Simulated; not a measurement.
```xyz
12
Lattice="6.3519 0.0000 0.0000 -3.1759 5.5009 0.0000 0.0000 0.0000 12.4583" Properties=species:S:1:pos:R:3 pbc="T T T"
Cs    0.0000    0.0000    0.0000
Cs    3.1760    1.8336    4.1527
Cs    0.0000    3.6673    8.3056
I     0.0000    3.6673    2.0764
I     0.0000    0.0000    6.2292
I     3.1760    1.8336   10.3819
Cl    3.1760    1.8336    0.4836
Cl    0.0000    3.6673    4.6365
Cl    0.0000    0.0000    8.7892
Cl    0.0000    0.0000    3.6691
Cl    3.1760    1.8336    7.8218
Cl    0.0000    3.6673   11.9747
```

Space group R-3m; a cell that goes back to a database of computed crystals (as listed there, or changed since), not necessarily the ambient phase; started from the database structure prototype, which need not be the ambient phase.

Level of theory: DFT, PBE with spin-orbit coupling, plane waves, PAW.

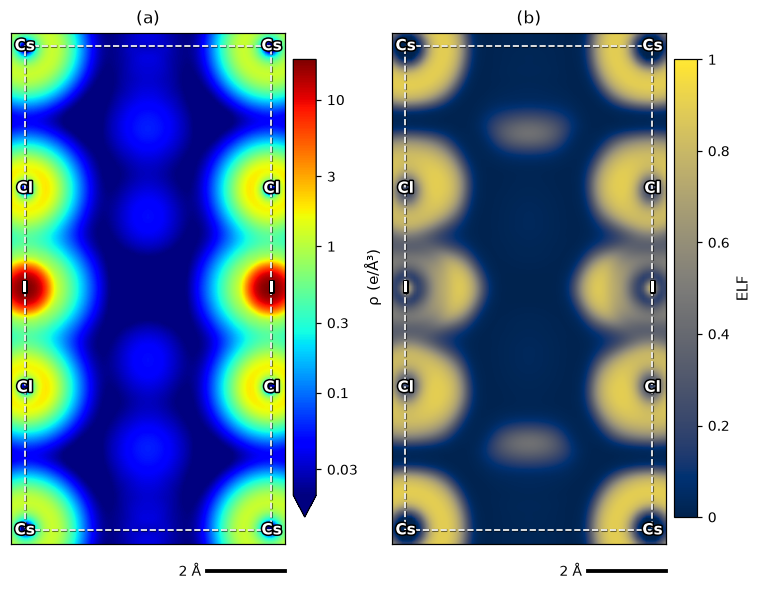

CsICl$_{2}$. (a) valence pseudo-density; (b) ELF on the (010) plane of the conventional cell.

Question: Interpret the plot.

Answer: The plane passes through Cs, I and Cl nuclei.
I–Cl (2.56 Å): the density is about 0.45 e/Å³ at the midpoint; the ELF peaks at about 0.80 between the atoms.
Cs–Cl (3.67 Å): ρ is about 0.05 e/Å³ halfway; the ELF is about 0 at the midpoint (an ionic contact with no shared pair).
Between the atoms the lowest density in this plane is 0.007 e/Å³.
The ELF also peaks beside I, away from the bonds: lone-pair regions.
The features right at Cs lie inside the PAW spheres, where the map follows smoothed inner orbitals and isn't to be read closely.

Question: Does the calculation give a band gap?

Answer: It is gapped, with a Kohn–Sham gap of 2.1 eV at the computed k-points, an upper bound to the gap of this method.

The run behind this (4 atoms in its input) took 21 s (wall time) on 2 threads of Intel Xeon 6975P-C (Granite Rapids), with a peak memory of 0.93 GiB. Command: `dft run input.yaml --threads 2 --pin off --max-ram 2211MiB --backend cpu --events-out ev --progress --plain --runs-dir out`. The host was shared with other jobs. The program was a development build.
